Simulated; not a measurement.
A series of calculations on HCl

**1. Vibrations**

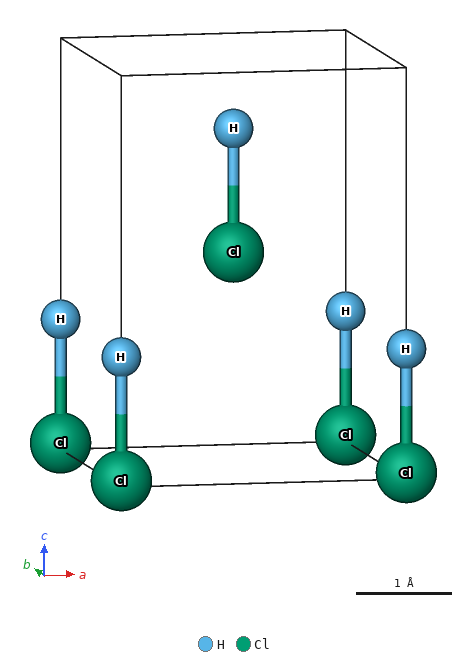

Normal modes of solid HCl relaxed at 20 GPa, at the zone centre. The picture is a ball-and-stick view of the conventional cell (2 times the calculation's cell), seen slightly off an axis. Lengths and directions refer to the drawn axes.

Method: DFT LDA, scalar-relativistic, plane waves, PAW.

The input:
```yaml
crystal:
  lattice:
    - [-1.533795397, 1.5337954849, 2.1842977885]
    - [1.533795397, -1.5337954849, 2.1842977885]
    - [1.533795397, 1.5337954849, -2.1842977885]
  atoms:
    - { symbol: H, position: [0.6838171968, 0.6838171968, 0.0] }
    - { symbol: Cl, position: [0.9841828032, 0.9841828032, 0.0] }
basis:
  ecutwfc: 420
kpoints:
  mp_grid: { grid: [10, 10, 10] }
hamiltonian:
  xc: lda
scf:
  occupations: { method: fixed }
output:
  eigenvalues: true
phonons:
  method: dfpt
  dielectric: true
  rigid_motions: translations
  eigenvectors: true
```

Frequencies are those without the non-analytic (LO–TO) term.

**Give the spectrum at this point.**

The calculation's cell holds 2 atoms, so there are 3 optical modes, in 2 levels. The optical modes span E + A₁. One level is unstable (imaginary frequency).

| level | symmetry | frequency (cm⁻¹) | activity |
| --- | --- | --- | --- |
| 1 | E | 204i | infrared- and Raman-active |
| 2 | A₁ | 2566 | infrared- and Raman-active |

The modes drawn as arrows (one member of each degenerate set):

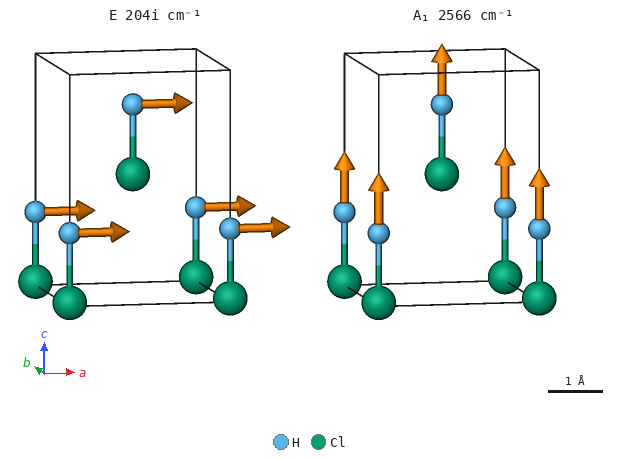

**2. One mode**

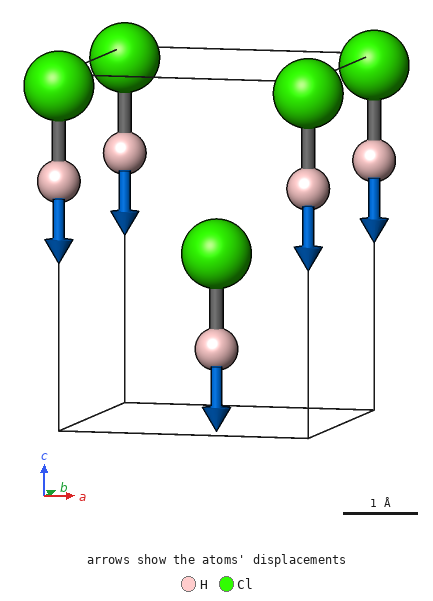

One vibrational mode of a crystal of HCl relaxed at 1 GPa at the zone centre. Displacements are drawn as blue arrows; their common scale and sign are arbitrary. The picture is a ball-and-stick view of the conventional cell (2 times the calculation's cell), seen slightly off an axis. Lengths and directions refer to the drawn axes.

Level of theory: DFT LDA, scalar-relativistic, plane waves, PAW.

Input file:
```yaml
crystal:
  lattice:
    - [-1.7596352856, 1.7596341958, 2.4478308985]
    - [1.7596352856, -1.7596341958, 2.4478308985]
    - [1.7596352856, 1.7596341958, -2.4478308985]
  atoms:
    - { symbol: H, position: [0.7003165136, 0.7003165136, 0.0] }
    - { symbol: Cl, position: [0.9676834864, 0.9676834864, 0.0] }
basis:
  ecutwfc: 420
kpoints:
  mp_grid: { grid: [10, 10, 10] }
hamiltonian:
  xc: lda
scf:
  occupations: { method: fixed }
output:
  eigenvalues: true
phonons:
  method: dfpt
  dielectric: true
  rigid_motions: translations
  eigenvectors: true
```

Frequencies are those without the non-analytic (LO–TO) term.

Describe the mode and give its frequency.

Answer. This is the A₁ mode at 2676 cm⁻¹, the highest optical level, infrared- and Raman-active by symmetry. The Cl atoms hardly move; the H sublattice moves as a whole against them, along c; of the bonds it mainly stretches Cl–H; the kinetic energy is shared as H 97 %, Cl 3 %. Its infrared intensity is 8.9 (D/Å)²/amu.

**3. Softest mode**

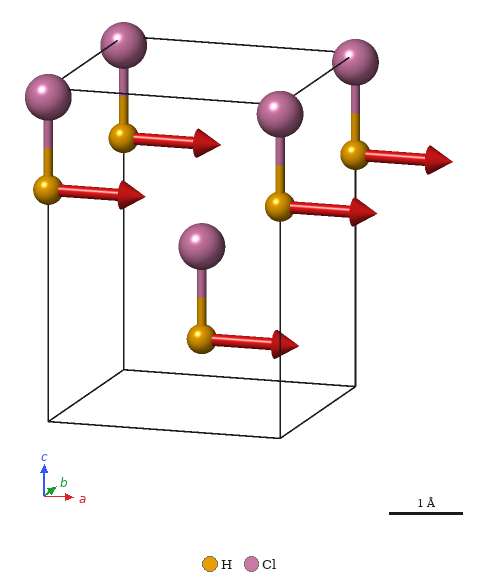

The lowest optical mode of a crystal of HCl relaxed at 4 GPa, space group I4mm (No. 107), at the zone centre. The red arrows give the relative displacements of the atoms. The picture is a ball-and-stick view of the conventional cell (2 times the calculation's cell), seen slightly off an axis. Lengths and directions refer to the drawn axes.

Level of theory: DFT LDA, scalar-relativistic, plane waves, PAW. Set-up: plane-wave cutoff 420 eV; k-point mesh 10 × 10 × 10; occupations fixed; target pressure 4 GPa; no spin polarisation.

Frequencies are those without the non-analytic (LO–TO) term.

Q: Is the structure stable against all modes at this point?

A: Yes: this softest mode has a real frequency, and so have all others here. That speaks for this wave vector alone: the rest of the zone isn't judged here. This is the E mode (doubly degenerate; one member of the set is drawn) at 112 cm⁻¹, the lowest optical level, infrared- and Raman-active by symmetry. The Cl atoms hardly move; the H sublattice moves as a whole against them, along a; the Cl–H bond lengths don't change to first order, so for these it is a bending, tilting or sliding motion; the kinetic energy is shared as H 97 %, Cl 3 %. Its infrared intensity is 10 (D/Å)²/amu for the set.

Timing: 3 timed runs behind this (LDA phonon) took 40 to 47 s of wall time each, on one thread (processor not recorded). The program was a development build.
